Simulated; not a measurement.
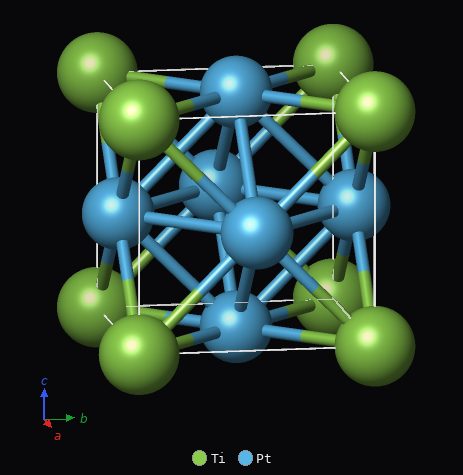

Drawn in the ball-and-stick manner and seen slightly off an axis. The conventional unit cell is outlined; an atom on or near a face, edge or corner is repeated at each equivalent position.

The box has a = 3.77 Å, b = 3.77 Å, c = 3.77 Å, α = 90.00°, β = 90.00°, γ = 90.00°.

Q: Determine the stoichiometry.

A: TiPt₃. The cell holds 1 Ti, 3 Pt, counting shared atoms by their share.

Q: Identify the space group.

A: Pm-3m (No. 221), with Ti on 1a and Pt on 3c.

Q: Structure type?

A: Cu₃Au (L1₂) type.

Q: How far does the bonding extend?

A: The bonds build a three-dimensional framework.

It goes back to a structure as deposited in the Crystallography Open Database. The cell was then strained or its atoms displaced on purpose. A calculation with the program used it as input.

At this level of theory the cell isn't at rest (compressed, at 45 GPa), so its distances can differ from those at equilibrium, the more so the softer the solid.

The PBE single point behind this (4 atoms in its input) took 26 s of wall time on one thread (processor not recorded). Command: `dft run input.yaml --threads 1 --pin off --max-ram 1331MiB --backend cpu --events-out ev --progress --plain --runs-dir out`. The program was a development build.
